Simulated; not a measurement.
**Mending a single-point calculation on ScCu**

System: ScCu (Pm-3m, 2 atoms in the cell).
Method of the first run: DFT, PBE, all-electron LAPW, scalar-relativistic.

The structure derives from an entry of the Crystallography Open Database. Text and figures count atoms from 1; the logs count them from 0 in places.

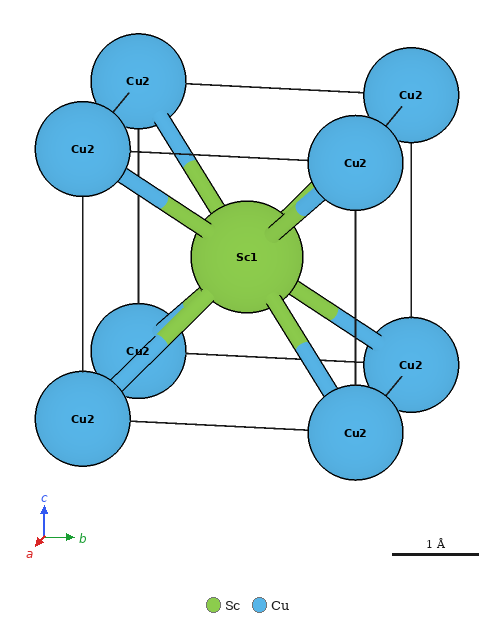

Figure 1. The structure (ball-and-stick view of the cell of the calculation, seen slightly off an axis; atoms are numbered from 1 in the order of the input). Near neighbours in the crystal (not all of them lie inside the picture): Sc has 8 Cu at 2.82 Å; Cu has 8 Sc at 2.82 Å.

### Input, the first run
```yaml
crystal:
  lattice:
    - [3.256, 0.0, 0.0]
    - [0.0, 3.256, 0.0]
    - [0.0, 0.0, 3.256]
  atoms:
    - { symbol: Sc, position: [0.5, 0.5, 0.5] }
    - { symbol: Cu, position: [0.0, 0.0, 0.0] }
kpoints:
  mp_grid: { grid: [13, 13, 13] }
scf:
  occupations: { method: fermi_dirac, width: 0.05 }
hamiltonian:
  xc: pbe
  pseudopotentials:
    kind: all_electron
    lapw: { basis_error: 0.001, muffin_tin_radii: { Sc: 1.579, Cu: 1.579 } }
output:
  forces: true
  stress: true
  eigenvalues: true
```

Hardware: 1 CPU thread, shared host.

### Output (the first run)
```
Error: `kind: all_electron` solves this crystal on LAPW (the input types lapw, or this build lists no dataset of some species for it), and no LAPW basis is found for it: the given muffin-tin radii of Sc and Cu, or the smallest supported ones, add up to 3.158 Å, and 2.820 Å are free between these atoms; give smaller radii, or leave one out; where each species has a listed dataset, leave lapw and dirac_shells out and run without spin–orbit coupling, or set another kind (and leave the keys of all_electron out)
```

**What should be changed in this input?**

The program refused the input: “`kind: all_electron` solves this crystal on LAPW (the input types lapw, or this build lists no dataset of some species for it), and no LAPW basis is found for it: the given muffin-tin radii of Sc and Cu, or the smallest supported ones, add up to 3.158 Å, and 2.820 Å are free between these atoms; give smaller radii, or leave one out …”

A run of the same system that converges differs from this input as follows (lines with − go, lines with + come):
```diff
-    lapw: { basis_error: 0.001, muffin_tin_radii: { Sc: 1.579, Cu: 1.579 } }
+    lapw: { basis_error: 0.001, muffin_tin_radii: { Sc: 0.846, Cu: 0.846 } }
```

### Output, shortened to warnings, some set-up lines, iterations and results (the second run)
```
Basis set: ecut = 750.3296938388867 eV, 1575 PW (Γ), exchange–correlation at level 2
Symmetry: 48 space group operations
k-points: 84 of 2197
Initial density: superposition of atomic densities (chi_scale 0.1, normalization cell, long waves kept (reshape's long-wave potential 0.00 eV rms))
[...]
SCF iter   1: F=—  HF=-65832.835790 eV  |F-HF|=—  |Δ(HF+E_count)|=         —  Δρ=1.87e-1  dr2=1.51e1  ethr=3.44e-2  ⟨swp⟩=2.0  Hψ=13958  notcnv=0
SCF iter   2: F=—  HF=-65841.026708 eV  |F-HF|=—  |Δ(HF+E_count)|=    8.19e0  Δρ=1.45e-1  dr2=8.15e0  ethr=3.44e-2  ⟨swp⟩=3.0  Hψ=6561  notcnv=0
SCF iter   3: F=—  HF=-65832.405398 eV  |F-HF|=—  |Δ(HF+E_count)|=    8.62e0  Δρ=7.77e-2  dr2=2.77e0  ethr=1.85e-2  ⟨swp⟩=3.0  Hψ=6327  notcnv=0
SCF iter   4: F=—  HF=-65830.437354 eV  |F-HF|=—  |Δ(HF+E_count)|=    1.97e0  Δρ=1.68e-2  dr2=9.50e-2  ethr=2.16e-4  ⟨swp⟩=2.0  Hψ=11829  notcnv=0
SCF iter   5: F=—  HF=-65830.421537 eV  |F-HF|=—  |Δ(HF+E_count)|=   1.58e-2  Δρ=6.92e-3  dr2=1.75e-2  ethr=2.16e-4  ⟨swp⟩=2.1  Hψ=6731  notcnv=0
SCF iter   6: F=—  HF=-65830.420994 eV  |F-HF|=—  |Δ(HF+E_count)|=   5.43e-4  Δρ=4.14e-3  dr2=8.48e-3  ethr=3.97e-5  ⟨swp⟩=2.2  Hψ=6726  notcnv=0
SCF iter   7: F=—  HF=-65830.419451 eV  |F-HF|=—  |Δ(HF+E_count)|=   1.54e-3  Δρ=2.06e-3  dr2=2.01e-3  ethr=1.93e-5  ⟨swp⟩=2.0  Hψ=6343  notcnv=0
SCF iter   8: F=—  HF=-65830.419121 eV  |F-HF|=—  |Δ(HF+E_count)|=   3.30e-4  Δρ=1.15e-3  dr2=7.54e-4  ethr=4.56e-6  ⟨swp⟩=2.0  Hψ=6342  notcnv=0
SCF iter   9: F=—  HF=-65830.418987 eV  |F-HF|=—  |Δ(HF+E_count)|=   1.34e-4  Δρ=5.56e-4  dr2=1.72e-4  ethr=1.71e-6  ⟨swp⟩=2.0  Hψ=6342  notcnv=0
SCF iter  10: F=—  HF=-65830.418947 eV  |F-HF|=—  |Δ(HF+E_count)|=   4.04e-5  Δρ=4.44e-5  dr2=7.93e-7  ethr=3.91e-7  ⟨swp⟩=2.0  Hψ=6342  notcnv=0
SCF iter  11: F=-65830.418947 eV  HF=-65830.418947 eV  |F-HF|=4.12e-8  |Δ(HF+E_count)|=   2.48e-8  Δρ=1.24e-5  dr2=3.18e-8  ethr=1.80e-9  ⟨swp⟩=2.8  Hψ=6509  notcnv=0
SCF 1 converged in 11 iterations: F = -65830.418947 eV  dr2 = 3.18e-8
SCF converged after 11 iterations
Free energy (F): -65830.418947 eV
Harris-Foulkes:  -65830.418947 eV  (|F-HF|=4.12e-8)
Internal energy: -65830.406289 eV  (E = F + TS)
E sigma→0 (E₀):  -65830.412618 eV
Entropy (-TS):   -0.012657 eV (-6.329 meV/atom)
Fermi energy:    12.782990 eV
--- Per-component energies (eV) ---
  E_band       = -9121.258043
  E_kinetic    = 66785.782835
  E_xc         = -2903.665286
  E_electrostatic = -129712.523838  (all electrons and nuclei)
  E_smearing   = -0.012657  (= −TS)
  E_closure    = 0.000000  (closes the sum)
  E_atoms      = -65821.526251  (free atoms, spherical and without spin; not in F)
  Σ components = -65830.418947   (vs F -65830.418947, Δ=0.00e0)
  Basis errors (estimates in eV, not in F): energy 2.9e-4 per atom: plane waves 2.8e-4 (1.7e-4 summed), levels above the bands 6.4e-45, relativity 1.2e-7, radial functions 1.3e-5, core shells 9.8e-7; eigenvalues (radial functions only) 4.1e-7; not estimated: angular momenta, meshes, grids; target …
--- Forces (eV/Å), atoms counted from 1 ---
  atom   1  Sc     0.00000000     0.00000000     0.00000000
  atom   2  Cu     0.00000000     0.00000000    -0.00000000
  max |Σ_I F_I| component: 4.27e-30 eV/Å
--- Stress (GPa, compression-positive) ---
        0.266900      -0.000000       0.000000
       -0.000000       0.266900       0.000000
        0.000000       0.000000       0.266900
  P = ⅓ Tr σ = 0.2669 GPa (2.669 kbar)
```

### The two runs side by side

| quantity | the first run | the second run |
| --- | --- | --- |
| outcome | refused | converged |
| free energy per atom (eV) | – | −32915.2095 |
| pressure (GPa) | – | 0.27 |
| volume per atom (Å³) | – | 17.26 |
| largest force (eV/Å) | – | 0.000 |
| SCF iterations | – | 11 |
| irreducible k-points | – | 84 |
| plane waves at Γ | – | 1575 |
